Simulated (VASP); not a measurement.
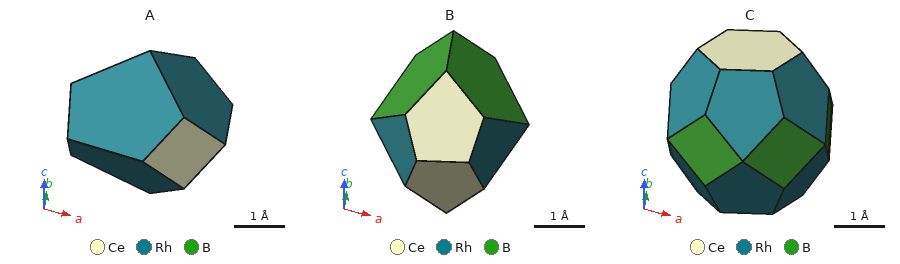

Computed Voronoi cells of the 3 sites of this structure, drawn to one scale and in one orientation; each face has the colour of the neighbour behind it.

CeB2Rh3, space group P6/mmm (No. 191), a = 5.534 Å, b = 5.534 Å, c = 3.203 Å, α = 90.00°, β = 90.00°, γ = 120.00°

```csv
site,Wyckoff,x,y,z
Ce,1a,0.0000,0.0000,0.0000
Rh,3g,0.0000,0.5000,0.5000
B,2c,0.6667,0.3333,0.0000
```

Origin: the geometry relaxed with VASP Kohn-Sham DFT of a periodic cell, BLYP, VASP PAW PBE potentials, recommended (VASP).

Which cell belongs to which site?

Answer. A is B (9 faces above 1 % of the solid angle, 11.8 Å³, mostly facing Rh); B is Rh (12 faces above 1 % of the solid angle, 13.6 Å³, facing B 58 %, Rh 21 %, Ce 20 %); C is Ce (20 faces above 1 % of the solid angle, 20.4 Å³, mostly facing Rh).

Cost: the BLYP cell relaxation behind this (6 atoms in its input) took 23 min of wall time on one MPI rank of Intel Xeon 6975P-C (Granite Rapids). Launch command: `mpirun -np 1 vasp_std > vasp.out`. The host was shared with other jobs, which can slow a run.
